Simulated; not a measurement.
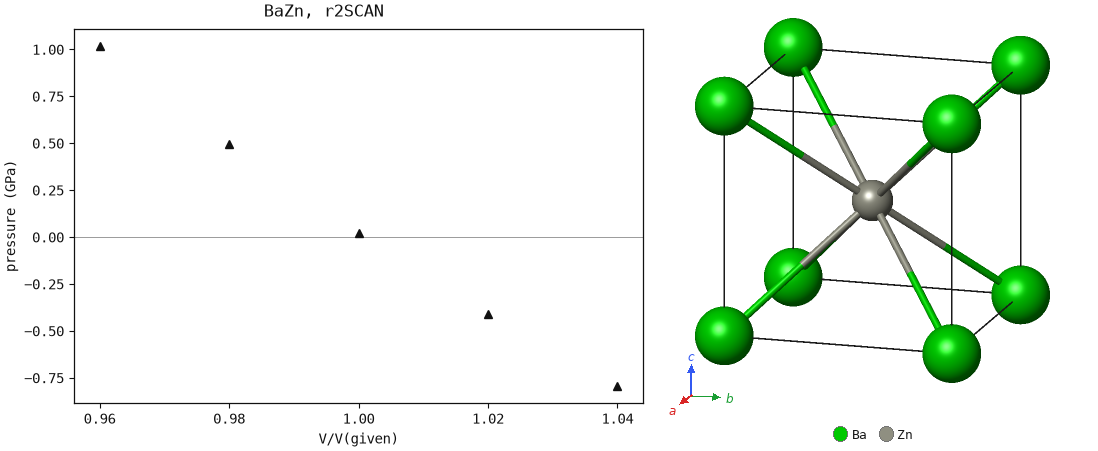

**Figure.** Pressure against V/V(given) for BaZn, space group Pm-3m (No. 221). The conventional cell is drawn beside the plot.

V(given) is 33.92 Å³/atom.

The pressure falls from 1.019 GPa at V/V(given) 0.96 to −0.795 GPa at 1.04, and changes sign near 1.00. The volume at zero pressure from a fit of the pressures is 34 Å³/atom. The bulk modulus from that fit is 22.5 GPa.

Calculation: periodic Kohn-Sham DFT of a crystal at fixed atoms, scaled to the stated factor times the given cell; pressure positive in compression. Level: r2SCAN.

```
       setting            value
        method  frozen-core PAW
    relativity           scalar
        k mesh         10×10×10
   occupations      Fermi–Dirac
smearing width          0.03 eV
   wave cutoff           500 eV
       PAW set           soft_2
```

Cell as given: a = 4.079 Å, b = 4.079 Å, c = 4.079 Å, α = 90.00°, β = 90.00°, γ = 90.00°; 2 atoms.

Limits of the calculation: PAW files made with PBE; no spin-orbit coupling on heavy atoms.

Run times: 5 timed runs behind this (inputs of 2 atoms) took 7.9 to 18 s of wall time each (median 8.3 s), on one thread (processor not recorded). The program was a development build.
